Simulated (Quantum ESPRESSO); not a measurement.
## Single-point calculation, with input and output: AlN

System: AlN (F-43m, 2 atoms in the cell).
Method: Kohn-Sham DFT of a periodic cell, PBEsol, PseudoDojo 0.4.1 SR PBEsol standard, no spin polarisation (Quantum ESPRESSO 7.5).

The structure derives from a Materials Project entry. The volume is scaled by 0.98.

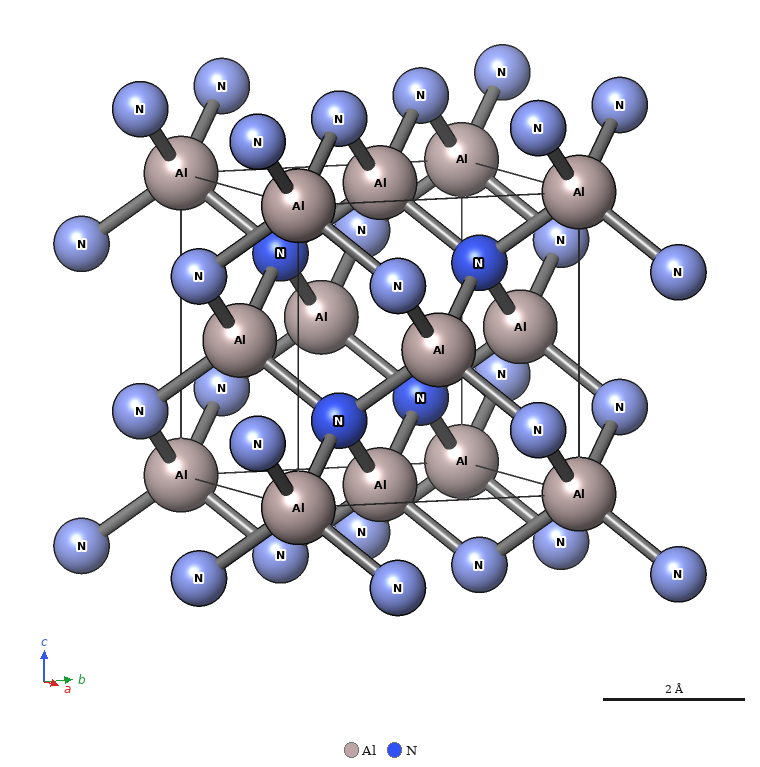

*The input geometry (ball-and-stick view of the cell 4 times as large as that of the calculation, set on its symmetry axes, seen slightly off an axis; neighbours outside the cell are drawn fainter).*

Near neighbours in the crystal (not all of them lie inside the picture): Al has 4 N at 1.88 Å; N has 4 Al at 1.88 Å.

**Input file**
```
&CONTROL
  calculation = 'scf'
  prefix = 'pwscf'
  outdir = './tmp'
  pseudo_dir = './pseudo'
  tprnfor = .true.
  tstress = .true.
  disk_io = 'nowf'
/
&SYSTEM
  ibrav = 0
  nat = 2
  ntyp = 2
  ecutwfc = 84
  nbnd = 9
  occupations = 'smearing'
  smearing = 'fd'
  degauss = 0.00367493
/
&ELECTRONS
  conv_thr = 4d-10
  electron_maxstep = 120
  mixing_beta = 0.5
/
ATOMIC_SPECIES
Al    26.9815 Al.upf
N     14.0070 N.upf
CELL_PARAMETERS angstrom
   0.0000000000    2.1693354430    2.1693354430
   2.1693354430    0.0000000000    2.1693354430
   2.1693354430    2.1693354430    0.0000000000
ATOMIC_POSITIONS crystal
Al     0.0000000000    0.0000000000    0.0000000000
N      0.2500000000    0.2500000000    0.2500000000
K_POINTS automatic
10 10 10 0 0 0
```

Launch command:
```bash
OMP_NUM_THREADS=1 pw.x -in pw.in > pw.out
```

**Log**
```
This program is part of the open-source Quantum ESPRESSO suite
     for quantum simulation of materials; please cite
         "P. Giannozzi et al., J. Phys.:Condens. Matter 21 395502 (2009);
         "P. Giannozzi et al., J. Phys.:Condens. Matter 29 465901 (2017);
         "P. Giannozzi et al., J. Chem. Phys. 152 154105 (2020);
          URL
     in publications or presentations arising from this work. More details at

     Message from routine setup:
     using ibrav=0 with symmetry is DISCOURAGED, use correct ibrav instead

     G-vector sticks info
     --------------------
     sticks:   dense  smooth     PW     G-vecs:    dense   smooth      PW
     Sum         769     769    241                14331    14331    2421

     Using Slab Decomposition

     bravais-lattice index     =            0
     lattice parameter (alat)  =       5.7975  a.u.
     unit-cell volume          =     137.7865 (a.u.)^3
     number of atoms/cell      =            2
     number of atomic types    =            2
     number of electrons       =         8.00
     number of Kohn-Sham states=            9
     kinetic-energy cutoff     =      84.0000  Ry
     charge density cutoff     =     336.0000  Ry
     scf convergence threshold =      4.0E-10
     mixing beta               =       0.5000
     number of iterations used =            8  plain     mixing
     Exchange-correlation= PBESOL
                           (   1   4  10   8   0   0   0)

     celldm(1)=   5.797498  celldm(2)=   0.000000  celldm(3)=   0.000000
     celldm(4)=   0.000000  celldm(5)=   0.000000  celldm(6)=   0.000000

     crystal axes: (cart. coord. in units of alat)
               a(1) = (   0.000000   0.707107   0.707107 )
               a(2) = (   0.707107   0.000000   0.707107 )
               a(3) = (   0.707107   0.707107   0.000000 )

     reciprocal axes: (cart. coord. in units 2 pi/alat)
               b(1) = ( -0.707107  0.707107  0.707107 )
               b(2) = (  0.707107 -0.707107  0.707107 )
               b(3) = (  0.707107  0.707107 -0.707107 )

     PseudoPot. # 1 for Al read from file:
     Al.upf
     Pseudo is Norm-conserving + core correction, Zval =  3.0
     Generated using ONCVPSP code by D. R. Hamann
     Using radial grid of 1876 points,  6 beta functions with:
                l(1) =   0
                l(2) =   0
                l(3) =   1
                l(4) =   1
                l(5) =   2
                l(6) =   2

     PseudoPot. # 2 for N  read from file:
     N.upf
     Pseudo is Norm-conserving + core correction, Zval =  5.0
     Generated using ONCVPSP code by D. R. Hamann
     Using radial grid of 1058 points,  4 beta functions with:
                l(1) =   0
                l(2) =   0
                l(3) =   1
                l(4) =   1

     atomic species   valence    mass     pseudopotential
     Al                3.00    26.98150     Al( 1.00)
     N                 5.00    14.00700     N ( 1.00)

     24 Sym. Ops. (no inversion) found

   Cartesian axes

     site n.     atom                  positions (alat units)
         1        Al     tau(   1) = (   0.0000000   0.0000000   0.0000000  )
         2        N      tau(   2) = (   0.3535534   0.3535534   0.3535534  )

     number of k points=    47  Fermi-Dirac smearing, width (Ry)=  0.0037
                       cart. coord. in units 2pi/alat
        k(    1) = (   0.0000000   0.0000000   0.0000000), wk =   0.0020000
        k(    2) = (   0.0707107   0.0707107  -0.0707107), wk =   0.0160000
        k(    3) = (   0.1414214   0.1414214  -0.1414214), wk =   0.0160000
        k(    4) = (   0.2121320   0.2121320  -0.2121320), wk =   0.0160000
        k(    5) = (   0.2828427   0.2828427  -0.2828427), wk =   0.0160000
        k(    6) = (  -0.3535534  -0.3535534   0.3535534), wk =   0.0080000
        k(    7) = (   0.1414214  -0.0000000   0.0000000), wk =   0.0120000
        k(    8) = (   0.2121320   0.0707107  -0.0707107), wk =   0.0480000
        k(    9) = (   0.2828427   0.1414214  -0.1414214), wk =   0.0480000
        k(   10) = (   0.3535534   0.2121320  -0.2121320), wk =   0.0480000
        k(   11) = (  -0.2828427  -0.4242641   0.4242641), wk =   0.0480000
        k(   12) = (  -0.2121320  -0.3535534   0.3535534), wk =   0.0480000
        k(   13) = (  -0.1414214  -0.2828427   0.2828427), wk =   0.0480000
        k(   14) = (  -0.0707107  -0.2121320   0.2121320), wk =   0.0480000
        k(   15) = (   0.0000000  -0.1414214   0.1414214), wk =   0.0240000
        k(   16) = (   0.2828427  -0.0000000   0.0000000), wk =   0.0120000
        k(   17) = (   0.3535534   0.0707107  -0.0707107), wk =   0.0480000
        k(   18) = (   0.4242641   0.1414214  -0.1414214), wk =   0.0480000
        k(   19) = (  -0.2121320  -0.4949747   0.4949747), wk =   0.0480000
        k(   20) = (  -0.1414214  -0.4242641   0.4242641), wk =   0.0480000
        k(   21) = (  -0.0707107  -0.3535534   0.3535534), wk =   0.0480000
        k(   22) = (   0.0000000  -0.2828427   0.2828427), wk =   0.0240000
        k(   23) = (   0.4242641   0.0000000  -0.0000000), wk =   0.0120000
        k(   24) = (   0.4949747   0.0707107  -0.0707107), wk =   0.0480000
        k(   25) = (  -0.1414214  -0.5656854   0.5656854), wk =   0.0480000
        k(   26) = (  -0.0707107  -0.4949747   0.4949747), wk =   0.0480000
        k(   27) = (  -0.0000000  -0.4242641   0.4242641), wk =   0.0240000
        k(   28) = (   0.5656854  -0.0000000   0.0000000), wk =   0.0120000
        k(   29) = (  -0.0707107  -0.6363961   0.6363961), wk =   0.0480000
        k(   30) = (   0.0000000  -0.5656854   0.5656854), wk =   0.0240000
        k(   31) = (  -0.7071068   0.0000000   0.0000000), wk =   0.0060000
        k(   32) = (   0.2828427   0.1414214   0.0000000), wk =   0.0480000
        k(   33) = (   0.3535534   0.2121320  -0.0707107), wk =   0.0960000
        k(   34) = (  -0.2828427  -0.4242641   0.5656854), wk =   0.0960000
        k(   35) = (  -0.2121320  -0.3535534   0.4949747), wk =   0.0480000
        k(   36) = (   0.4242641   0.1414214  -0.0000000), wk =   0.0480000
        k(   37) = (  -0.2121320  -0.4949747   0.6363961), wk =   0.0960000
        k(   38) = (  -0.1414214  -0.4242641   0.5656854), wk =   0.0960000
        k(   39) = (  -0.0707107  -0.3535534   0.4949747), wk =   0.0960000
        k(   40) = (   0.0000000  -0.2828427   0.4242641), wk =   0.0480000
        k(   41) = (  -0.1414214  -0.5656854   0.7071068), wk =   0.0480000
        k(   42) = (  -0.0707107  -0.4949747   0.6363961), wk =   0.0960000
        k(   43) = (   0.0000000  -0.4242641   0.5656854), wk =   0.0480000
        k(   44) = (  -0.7071068   0.1414214   0.0000000), wk =   0.0240000
        k(   45) = (  -0.1414214  -0.4242641   0.7071068), wk =   0.0480000
        k(   46) = (  -0.0707107  -0.3535534   0.6363961), wk =   0.0480000
        k(   47) = (  -0.7071068   0.2828427   0.0000000), wk =   0.0240000

     Dense  grid:    14331 G-vectors     FFT dimensions: (  36,  36,  36)

     Initial potential from superposition of free atoms

     starting charge       7.9977, renormalised to       8.0000
     Starting wfcs are    8 randomized atomic wfcs +    1 random wfcs

     Self-consistent Calculation

     iteration #  1     ecut=    84.00 Ry     beta= 0.50
     Davidson diagonalization with overlap
     ethr =  1.00E-02,  avg # of iterations =  6.1

     total energy              =     -25.35915331 Ry
     estimated scf accuracy    <       0.57187312 Ry

     iteration #  2     ecut=    84.00 Ry     beta= 0.50
     Davidson diagonalization with overlap
     ethr =  7.15E-03,  avg # of iterations =  1.8

     total energy              =     -25.51487173 Ry
     estimated scf accuracy    <       0.06724463 Ry

     iteration #  3     ecut=    84.00 Ry     beta= 0.50
     Davidson diagonalization with overlap
     ethr =  8.41E-04,  avg # of iterations =  1.0

     total energy              =     -25.52548823 Ry
     estimated scf accuracy    <       0.00408051 Ry

     iteration #  4     ecut=    84.00 Ry     beta= 0.50
     Davidson diagonalization with overlap
     ethr =  5.10E-05,  avg # of iterations =  2.7

     total energy              =     -25.52605103 Ry
     estimated scf accuracy    <       0.00088854 Ry

     iteration #  5     ecut=    84.00 Ry     beta= 0.50
     Davidson diagonalization with overlap
     ethr =  1.11E-05,  avg # of iterations =  2.0

     total energy              =     -25.52605466 Ry
     estimated scf accuracy    <       0.00009640 Ry

     iteration #  6     ecut=    84.00 Ry     beta= 0.50
     Davidson diagonalization with overlap
     ethr =  1.21E-06,  avg # of iterations =  2.6

     total energy              =     -25.52608562 Ry
     estimated scf accuracy    <       0.00005895 Ry

     iteration #  7     ecut=    84.00 Ry     beta= 0.50
     Davidson diagonalization with overlap
     ethr =  7.37E-07,  avg # of iterations =  1.0

     total energy              =     -25.52609084 Ry
     estimated scf accuracy    <       0.00000278 Ry

     iteration #  8     ecut=    84.00 Ry     beta= 0.50
     Davidson diagonalization with overlap
     ethr =  3.47E-08,  avg # of iterations =  2.0

     total energy              =     -25.52609121 Ry
     estimated scf accuracy    <       0.00000026 Ry

     iteration #  9     ecut=    84.00 Ry     beta= 0.50
     Davidson diagonalization with overlap
     ethr =  3.20E-09,  avg # of iterations =  2.3

     total energy              =     -25.52609128 Ry
     estimated scf accuracy    <          2.6E-09 Ry

     iteration # 10     ecut=    84.00 Ry     beta= 0.50
     Davidson diagonalization with overlap
     ethr =  3.28E-11,  avg # of iterations =  3.6

     End of self-consistent calculation

          k = 0.0000 0.0000 0.0000 (  1807 PWs)   bands (ev):

    -7.9975   7.0748   7.0748   7.0748  11.3718  19.7446  19.7446  19.7446
    24.8911

          k = 0.0707 0.0707-0.0707 (  1811 PWs)   bands (ev):

    -7.8459   6.2533   7.0222   7.0222  12.0294  19.3500  19.8784  19.8784
    23.5802

          k = 0.1414 0.1414-0.1414 (  1805 PWs)   bands (ev):

    -7.4134   4.6174   6.8913   6.8913  13.1477  18.5328  19.7857  19.7857
    23.0518

          k = 0.2121 0.2121-0.2121 (  1808 PWs)   bands (ev):

    -6.7814   2.9275   6.7414   6.7414  13.9826  17.7468  19.0892  19.0892
    24.1399

          k = 0.2828 0.2828-0.2828 (  1802 PWs)   bands (ev):

    -6.1424   1.5966   6.6285   6.6285  14.4119  17.1749  18.4728  18.4728
    24.8124

          k =-0.3536-0.3536 0.3536 (  1802 PWs)   bands (ev):

    -5.8488   1.0641   6.5871   6.5871  14.5405  16.9550  18.2485  18.2485
    25.1378

          k = 0.1414-0.0000 0.0000 (  1816 PWs)   bands (ev):

    -7.7956   6.2766   6.8631   6.8631  12.2239  19.1249  20.0258  20.0258
    21.7630

          k = 0.2121 0.0707-0.0707 (  1805 PWs)   bands (ev):

    -7.4569   5.0667   6.6532   6.7595  13.0929  18.5373  19.5212  20.1978
    21.2242

          k = 0.2828 0.1414-0.1414 (  1810 PWs)   bands (ev):

    -6.8889   3.4896   6.4777   6.5792  13.9167  17.6596  18.8202  19.8150
    22.2550

          k = 0.3536 0.2121-0.2121 (  1799 PWs)   bands (ev):

    -6.2387   2.0838   6.3323   6.3966  14.4608  16.6538  18.8699  19.1526
    23.6102

          k =-0.2828-0.4243 0.4243 (  1784 PWs)   bands (ev):

    -5.8025   1.2824   6.1157   6.4323  14.8744  15.9759  18.6875  18.9973
    25.0220

          k =-0.2121-0.3536 0.3536 (  1793 PWs)   bands (ev):

    -5.9014   1.4566   6.0046   6.5715  14.9580  16.0411  18.6107  19.0242
    25.4846

          k =-0.1414-0.2828 0.2828 (  1806 PWs)   bands (ev):

    -6.4518   2.5078   6.0438   6.7696  14.5392  16.9426  18.9530  18.9799
    23.5041

          k =-0.0707-0.2121 0.2121 (  1798 PWs)   bands (ev):

    -7.0989   3.9873   6.2489   6.9575  13.8030  18.1304  19.0200  19.7215
    21.9693

          k = 0.0000-0.1414 0.1414 (  1799 PWs)   bands (ev):

    -7.6005   5.4132   6.6216   7.0583  12.7967  18.9279  19.6592  20.0651
    21.9524

          k = 0.2828-0.0000 0.0000 (  1800 PWs)   bands (ev):

    -7.2217   4.8505   6.3559   6.3559  13.2452  17.9741  18.9735  20.7493
    20.7493

          k = 0.3536 0.0707-0.0707 (  1792 PWs)   bands (ev):

    -6.7494   3.8370   6.0692   6.1155  13.3193  17.5649  18.3595  20.8690
    21.5252

          k = 0.4243 0.1414-0.1414 (  1786 PWs)   bands (ev):

    -6.1541   2.6825   5.6178   6.0077  13.4195  17.1510  18.6131  20.4133
    22.4502

          k =-0.2121-0.4950 0.4950 (  1789 PWs)   bands (ev):

    -5.6667   1.8593   5.1276   6.0611  13.7016  16.6979  19.3025  19.8442
    23.3861

          k =-0.1414-0.4243 0.4243 (  1788 PWs)   bands (ev):

    -5.5900   1.7473   4.8082   6.2604  14.2722  16.3378  19.4512  19.4785
    24.7091

          k =-0.0707-0.3536 0.3536 (  1798 PWs)   bands (ev):

    -5.9824   2.3645   4.8245   6.5466  14.9477  16.2154  18.9682  19.4236
    23.5844

          k = 0.0000-0.2828 0.2828 (  1797 PWs)   bands (ev):

    -6.5739   3.2435   5.3380   6.8185  14.6948  17.0756  18.5670  19.6202
    22.1454

          k = 0.4243 0.0000-0.0000 (  1796 PWs)   bands (ev):

    -6.3900   3.5072   5.8023   5.8023  12.3563  16.8095  19.0717  21.6800
    21.6800

          k = 0.4950 0.0707-0.0707 (  1789 PWs)   bands (ev):

    -5.9024   2.8490   5.3262   5.6350  11.9176  16.6372  19.4627  21.7556
    22.2697

          k =-0.1414-0.5657 0.5657 (  1782 PWs)   bands (ev):

    -5.4652   2.4031   4.4516   5.6557  12.1475  17.0155  19.6946  21.2973
    22.5872

          k =-0.0707-0.4950 0.4950 (  1788 PWs)   bands (ev):

    -5.3087   2.4116   3.6623   5.8593  12.8185  17.2677  19.8666  20.6946
    22.9420

          k =-0.0000-0.4243 0.4243 (  1790 PWs)   bands (ev):

    -5.5290   2.4759   3.7458   6.1924  13.8325  16.9598  19.3730  20.0699
    24.4182

          k = 0.5657-0.0000 0.0000 (  1764 PWs)   bands (ev):

    -5.5601   2.4792   5.3998   5.3998  10.8702  15.9844  20.4816  22.5308
    22.5308

          k =-0.0707-0.6364 0.6364 (  1778 PWs)   bands (ev):

    -5.2684   2.2564   4.8326   5.3610  10.8586  16.1305  20.7765  22.4672
    22.6465

          k = 0.0000-0.5657 0.5657 (  1780 PWs)   bands (ev):

    -5.1731   2.5020   3.7814   5.5272  11.6447  16.8943  20.5731  21.7864
    22.3341

          k =-0.7071 0.0000 0.0000 (  1772 PWs)   bands (ev):

    -5.1833   2.0610   5.2548   5.2548  10.2726  15.7027  21.1716  22.8978
    22.8978

          k = 0.2828 0.1414 0.0000 (  1794 PWs)   bands (ev):

    -7.0496   4.1971   6.0484   6.7072  13.7179  18.1301  18.4195  20.3991
    21.3037

          k = 0.3536 0.2121-0.0707 (  1794 PWs)   bands (ev):

    -6.4623   3.0259   5.5733   6.5213  14.2381  17.1267  18.4542  19.9404
    22.3284

          k =-0.2828-0.4243 0.5657 (  1795 PWs)   bands (ev):

    -5.8824   1.9746   5.3495   6.2856  14.5158  16.2779  19.0303  19.5001
    23.7293

          k =-0.2121-0.3536 0.4950 (  1788 PWs)   bands (ev):

    -5.6225   1.5387   5.2926   6.1777  14.6254  15.9351  19.2383  19.4406
    24.8205

          k = 0.4243 0.1414-0.0000 (  1787 PWs)   bands (ev):

    -6.2627   3.1799   5.4296   5.9684  13.0136  17.3258  18.3738  21.0801
    22.0442

          k =-0.2121-0.4950 0.6364 (  1792 PWs)   bands (ev):

    -5.7353   2.5190   4.8328   5.6962  13.0701  17.3276  18.6095  20.7639
    22.8810

          k =-0.1414-0.4243 0.5657 (  1791 PWs)   bands (ev):

    -5.4095   2.1515   4.3270   5.6503  13.3926  17.0821  19.2867  20.3509
    23.5779

          k =-0.0707-0.3536 0.4950 (  1783 PWs)   bands (ev):

    -5.4952   2.2708   4.1496   5.8768  13.8754  16.8844  19.1588  20.1495
    24.1426

          k = 0.0000-0.2828 0.4243 (  1792 PWs)   bands (ev):

    -5.9295   2.6425   4.5938   6.2365  14.2882  16.8801  18.5007  20.0890
    23.0635

          k =-0.1414-0.5657 0.7071 (  1775 PWs)   bands (ev):

    -5.4986   2.5174   4.9831   5.2061  11.6734  16.6464  19.8281  21.6954
    22.8518

          k =-0.0707-0.4950 0.6364 (  1793 PWs)   bands (ev):

    -5.2276   2.5472   4.0393   5.1423  12.1587  17.2240  19.8629  20.9565
    23.2540

          k = 0.0000-0.4243 0.5657 (  1785 PWs)   bands (ev):

    -5.2309   2.9186   3.2024   5.4259  12.9572  17.5111  19.7163  20.3414
    23.5596

          k =-0.7071 0.1414 0.0000 (  1786 PWs)   bands (ev):

    -5.1621   2.2848   4.8238   4.8615  11.1528  16.4082  20.8319  21.6227
    23.2084

          k =-0.1414-0.4243 0.7071 (  1799 PWs)   bands (ev):

    -5.3575   2.6228   4.0688   5.1328  13.1455  17.8390  18.4959  20.6090
    23.7822

          k =-0.0707-0.3536 0.6364 (  1786 PWs)   bands (ev):

    -5.2018   2.8127   3.6522   4.8559  13.2198  17.8611  19.1147  20.0593
    24.2313

          k =-0.7071 0.2828 0.0000 (  1786 PWs)   bands (ev):

    -5.1273   2.9153   3.8907   4.3578  12.7372  17.9695  19.5373  19.8700
    24.1014

     the Fermi energy is     8.7435 ev

!    total energy              =     -25.52609128 Ry
     estimated scf accuracy    <          2.7E-10 Ry
     smearing contrib. (-TS)   =      -0.00000000 Ry
     internal energy E=F+TS    =     -25.52609128 Ry

     The total energy is F=E-TS. E is the sum of the following terms:
     one-electron contribution =      -0.66744044 Ry
     hartree contribution      =       5.52711777 Ry
     xc contribution           =      -8.43850790 Ry
     ewald contribution        =     -21.94726070 Ry

     convergence has been achieved in  10 iterations

     Forces acting on atoms (cartesian axes, Ry/au):

     atom    1 type  1   force =    -0.00000000   -0.00000000    0.00000000
     atom    2 type  2   force =     0.00000000    0.00000000   -0.00000000

     Total force =     0.000000     Total SCF correction =     0.000000

     Computing stress (Cartesian axis) and pressure

          total   stress  (Ry/bohr**3)                   (kbar)     P=       55.31
   0.00037596  -0.00000000   0.00000000           55.31       -0.00        0.00
  -0.00000000   0.00037596   0.00000000           -0.00       55.31        0.00
   0.00000000   0.00000000   0.00037596            0.00        0.00       55.31

=------------------------------------------------------------------------------=
   JOB DONE.
=------------------------------------------------------------------------------=
```

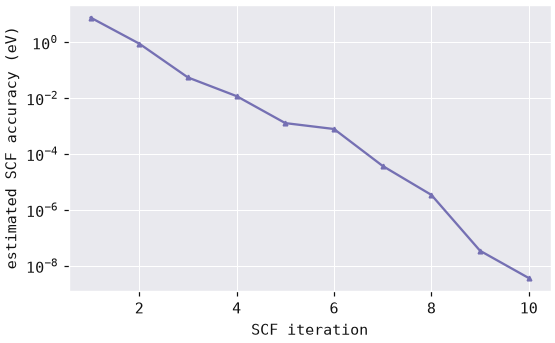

*Convergence of the self-consistent field: estimated SCF accuracy against the iteration.*

The field takes 10 iterations in all.

**Key numbers**

```csv
quantity,value
outcome,converged
space group (tolerance 0.01 Å),F-43m (216)
electrons treated,8
free energy,−347.3002 eV
Fermi energy,8.744 eV
gap on the k-point mesh,3.20 eV
pressure,5.53 GPa
largest force (length of the vector),under 0.001 eV/Å
hardware,"1 thread of Arm Neoverse V2, 24 GiB of memory available, shared host"
wall time,11 s
peak memory,0.09 GiB
```

The cell is under a pressure of 5.5 GPa at this level, so it is not at its volume of zero pressure.
